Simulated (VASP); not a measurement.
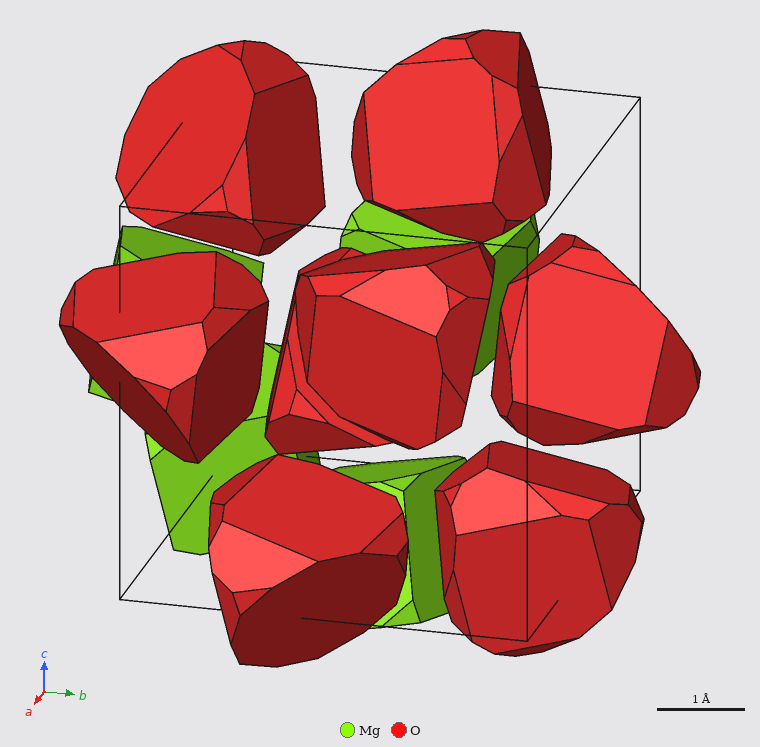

Computed Voronoi cells of the atoms in the unit cell of MgO2 (space group Pa-3 (No. 205), a = 4.883 Å, b = 4.883 Å, c = 4.883 Å, α = 90.00°, β = 90.00°, γ = 90.00°), coloured by the element inside, shrunk a little to part them. Origin: the geometry relaxed with VASP Kohn-Sham DFT of a periodic cell, PBE, VASP PAW PBE potentials, gw, light in VASP 6.6.1.

| site | Wyckoff | x | y | z |
| --- | --- | --- | --- | --- |
| Mg | 4a | 0.0000 | 0.0000 | 0.0000 |
| O | 8c | 0.5888 | 0.9112 | 0.0888 |

> Rank the elements by the mean volume of their Voronoi cells.

O: 9.9 Å³ per atom, 68 % of the volume; Mg: 9.2 Å³ per atom, 32 % of the volume. The partition uses no radii, so it reflects positions alone and not ionic sizes.

Run time: the PBE cell relaxation behind this (12 atoms in its input) took 9.1 min on one MPI rank of Intel Xeon Platinum 8259CL (Skylake/Cascade Lake). Launch command: `mpirun -np 1 vasp_std > vasp.out`. The host was shared with other jobs, which can slow a run.
